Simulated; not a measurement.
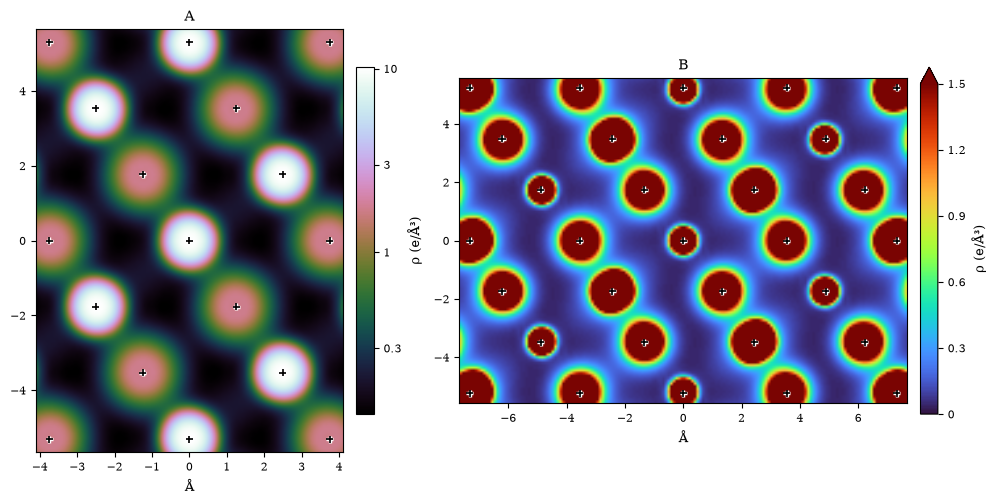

The valence charge density (pseudo) of 2 systems, each on a plane through atoms (crosses mark nuclei in the plane).

These are results of an electronic-structure code, DFT PBE, scalar-relativistic, plane waves, PAW, not measurements.

System 1: TiC, the (110) plane of the calculation cell. Space group Fm-3m; a generated structure, not necessarily the stable one; computed without spin polarisation.

```xyz
6
Lattice="3.0636 0.0000 0.0000 -1.5318 2.6532 0.0000 0.0000 0.0000 7.5058" Properties=species:S:1:pos:R:3 pbc="T T T"
Ti    0.0000    0.0000    0.0000
C     1.5318    0.8844    1.2510
Ti    0.0000    1.7688    2.5019
C     0.0000    0.0000    3.7529
Ti    1.5318    0.8844    5.0039
C     0.0000    1.7688    6.2548
```

System 2: LiMnO₂, the (110) plane of the conventional cell. Space group R-3m; a structure from a database of computed crystals, not necessarily the ambient phase; not relaxed (largest force 1.1 eV/Å); computed pressure about −23 GPa in this cell; computed without spin polarisation.

```
Li Mn O
1.0
     3.02223    0.00000    0.00000
    -1.51112    2.61733    0.00000
     0.00000    0.00000   14.65015
Li Mn O
3 3 6
Direct
  0.33333 0.66667 0.16667
  0.00000 0.00000 0.50000
  0.66667 0.33333 0.83333
  0.00000 0.00000 0.00000
  0.66667 0.33333 0.33333
  0.33333 0.66667 0.66667
  0.00000 0.00000 0.25758
  0.66667 0.33333 0.59091
  0.33333 0.66667 0.92425
  0.66667 0.33333 0.07575
  0.33333 0.66667 0.40909
  0.00000 0.00000 0.74242
```

Match each panel to its system.

Answer. Panel A is system 1, TiC: the plane holds Ti and C. Ti–C (2.17 Å): ρ is about 0.51 e/Å³ halfway. Panel B is system 2, LiMnO₂: the plane holds Li, Mn and O. Mn–O (2.07 Å): the density is about 0.5 e/Å³ at the midpoint.

Wall-clock times: PBE single point (4 atoms), 15 s on one thread of Intel Xeon 6975P-C (Granite Rapids); PBE cell relaxation (6 atoms), 36 s on one thread of AMD EPYC 7R43 (Zen 3). Launch command: `dft run input.yaml --threads 1 --pin off --max-ram 2560MiB --backend cpu --events-out ev --progress --plain --runs-dir out`. The times give a sense of scale, and aren't a controlled comparison. The hosts were shared, and the program was a development build.
